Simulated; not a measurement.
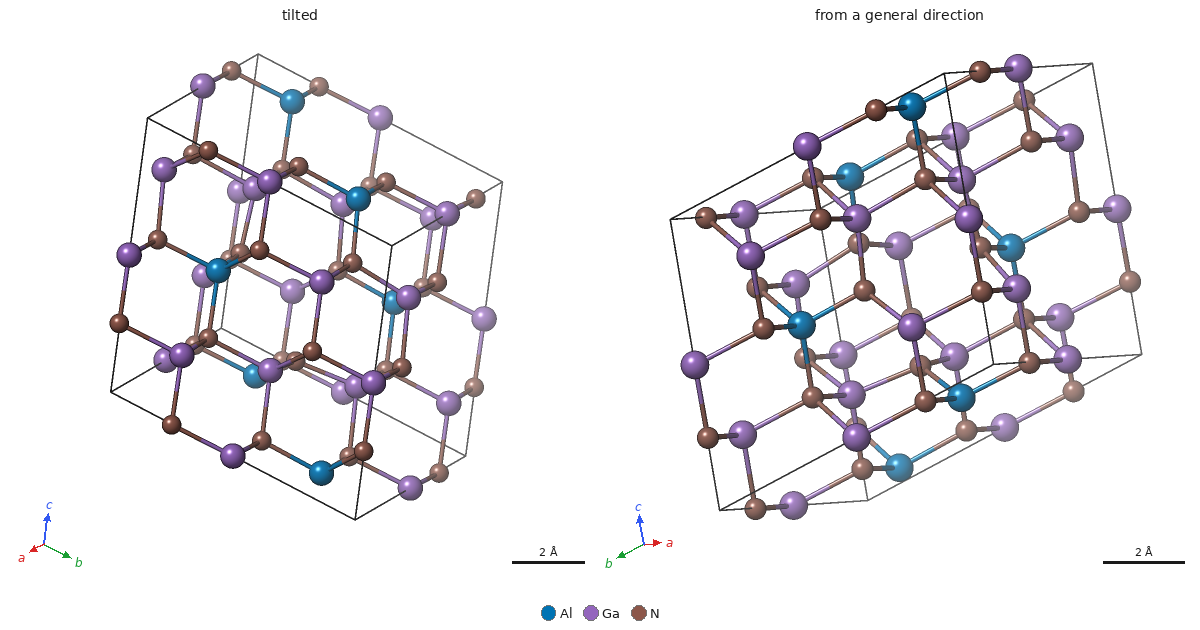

Ball-and-stick drawing of the structure, looking slightly off an axis and from a general direction. The supercell is drawn as a box. The host is AlGa₃N₄, in a cell of 32 sites, and the cell carries a charge of -3.

> What kind of defect was put in?

A gallium vacancy. Around the empty site lie four N at about 2.1 Å.

Setup: DFT PBEsol, scalar-relativistic, plane waves, PAW; a cutoff energy of 420 eV, k-point mesh 2×2×2, Gaussian smearing of 0.01 eV, collinear spins.

> Is there a net spin in the supercell?

No net moment in this solution.

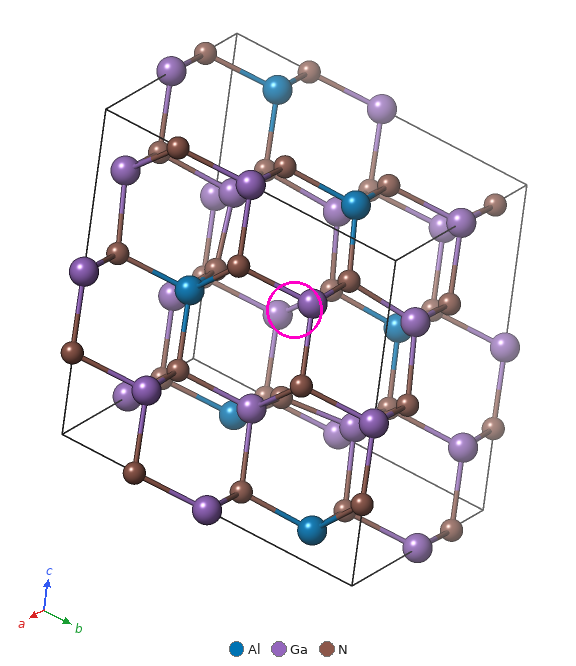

The same cell with a ring at the defect's site.

The atoms were relaxed in the host's cell with the program, DFT PBEsol, scalar-relativistic, plane waves, PAW.

Time and hardware: the PBEsol relaxation behind this (31 atoms in its input) took 34 s (wall time) on 4 threads of Intel Xeon Platinum 8259CL (Skylake/Cascade Lake), with a peak memory of 1.4 GiB. The machine was shared, so the time is rough. The program was a development build.
